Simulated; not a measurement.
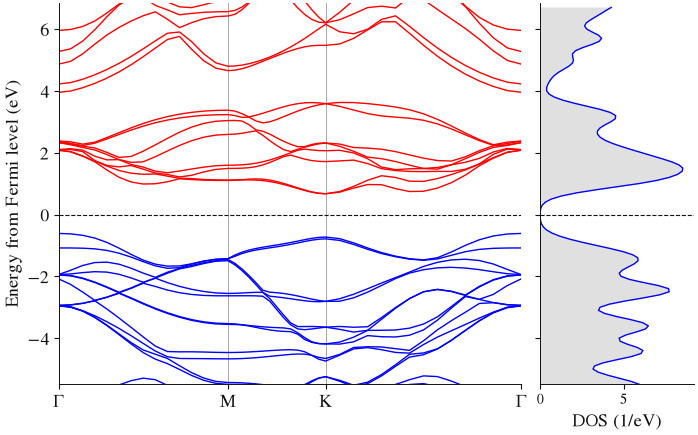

Band structure and density of states. Energies are counted from the Fermi level. The DOS curve is built from the levels of the k mesh with Gaussians 0.55 eV wide, which also blur the band edges; ripples of that width can come from the mesh.

System: a slab of MoSe2, 6 atoms in the cell.

```xyz
6
Lattice="3.3211 0.0000 0.0000 -1.6605 2.8761 0.0000 0.0000 0.0000 22.8938" Properties=species:S:1:pos:R:3 pbc="T T T"
Mo    0.0000    1.9174   19.5047
Mo    1.6605    0.9587    3.3891
Se    1.6605    0.9587   17.8517
Se    0.0000    1.9174    1.7345
Se    1.6605    0.9587   21.1594
Se    0.0000    1.9174    5.0421
```

Level of theory: PBE, built-in PAW, no spin polarisation, no spin-orbit coupling, 9×9×2 k mesh, 420 eV cutoff.

Q: Metal, semiconductor or insulator, and what is the gap?

A: The material is gapped. The gap along this path is 1.28 eV and indirect, from the valence-band top at Γ to the conduction-band bottom at K; the smallest direct gap is 1.40 eV, at K.

Q: How much do the top valence band and the lowest conduction band disperse along the path?

A: The top valence band spans 1.1 eV and the lowest conduction band 1.4 eV.

Spin-orbit coupling is left out, which matters for Mo and Se. The spacing between the layers, which shifts such gaps, was taken as given. LDA, GGA and most meta-GGA functionals understate gaps.

A run of the PBE band structure behind this (6 atoms in its input) needed 38 s (wall time) on one thread of Intel Xeon at 2.3 GHz, with a peak memory of 1.1 GiB. Command: `dft run input.yaml --threads 1 --pin off --max-ram 3584MiB --backend cpu --events-out ev --progress --plain --runs-dir out`. The host was shared, and the program was a development build.
